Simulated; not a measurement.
System: P, space group Cmce (No. 64).

Starting cell:
```
CELL_PARAMETERS angstrom
1.64774 -5.46504 0.00000
1.64774 5.46504 0.00000
0.00000 0.00000 4.54364
ATOMIC_POSITIONS crystal
P 0.90414 0.09586 0.58882
P 0.09586 0.90414 0.41118
P 0.59586 0.40414 0.08882
P 0.40414 0.59586 0.91118
```

Method: plane-wave DFT, no spin polarisation; energies at scaled volumes of the given cell, shape and fractions fixed, counted from the fit's minimum, third-order Birch-Murnaghan fit. Level: PBE.

- k mesh: 8×8×6
- occupations: Fermi–Dirac
- smearing width: 0.05 eV
- potentials: built-in PAW
- wave cutoff: 420 eV
- density cutoff: 1680 eV

Predict the energy and pressure against volume. The volume takes the values 19.23, 19.64, 20.05, 20.46, 20.87, 21.28, 21.69 Å³/atom.

A third-order Birch–Murnaghan fit gives V0 = 21.02 Å³/atom, B0 = 69.3 GPa and B′ = 4.3. The energy is 38.76 meV/atom at volume 19.23 Å³/atom and 4.27 meV/atom at 21.69 Å³/atom; the lowest computed point is at volume 20.87 Å³/atom (0.25 meV/atom), in a single well. The pressure falls from 7.50 GPa at volume 19.23 Å³/atom to −2.01 GPa at 21.69 Å³/atom, and changes sign near 21.03 Å³/atom.

```json
{"volume (Å³/atom)": "19.23", "energy (meV/atom)": "38.76", "pressure (GPa)": "7.50"}
{"volume (Å³/atom)": "19.64", "energy (meV/atom)": "22.24", "pressure (GPa)": "5.47"}
{"volume (Å³/atom)": "20.05", "energy (meV/atom)": "10.63", "pressure (GPa)": "3.65"}
{"volume (Å³/atom)": "20.46", "energy (meV/atom)": "3.45", "pressure (GPa)": "2.00"}
{"volume (Å³/atom)": "20.87", "energy (meV/atom)": "0.25", "pressure (GPa)": "0.53"}
{"volume (Å³/atom)": "21.28", "energy (meV/atom)": "0.64", "pressure (GPa)": "-0.81"}
{"volume (Å³/atom)": "21.69", "energy (meV/atom)": "4.27", "pressure (GPa)": "-2.01"}
```

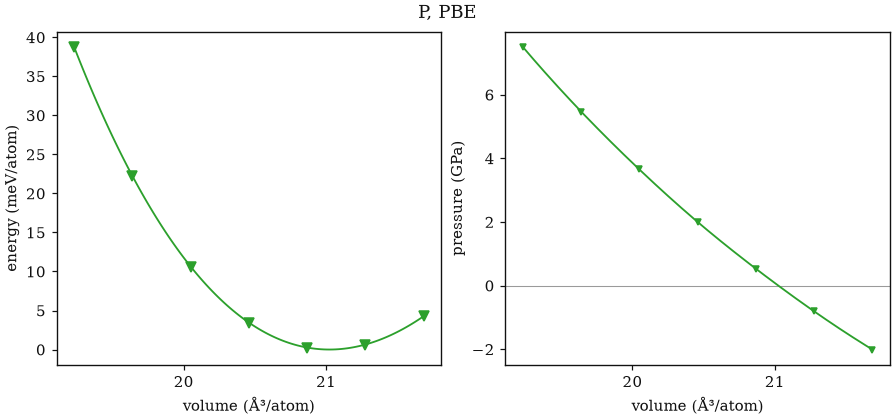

Keep in mind: shape and atomic fractions are frozen while scaling, which makes layered, chain and framework solids too stiff.

Run time: a run of the PBE equation of state behind this (4 atoms in its input) took 33 s of wall time on one thread of Intel Xeon at 2.3 GHz. The host was shared, and the program was a development build.
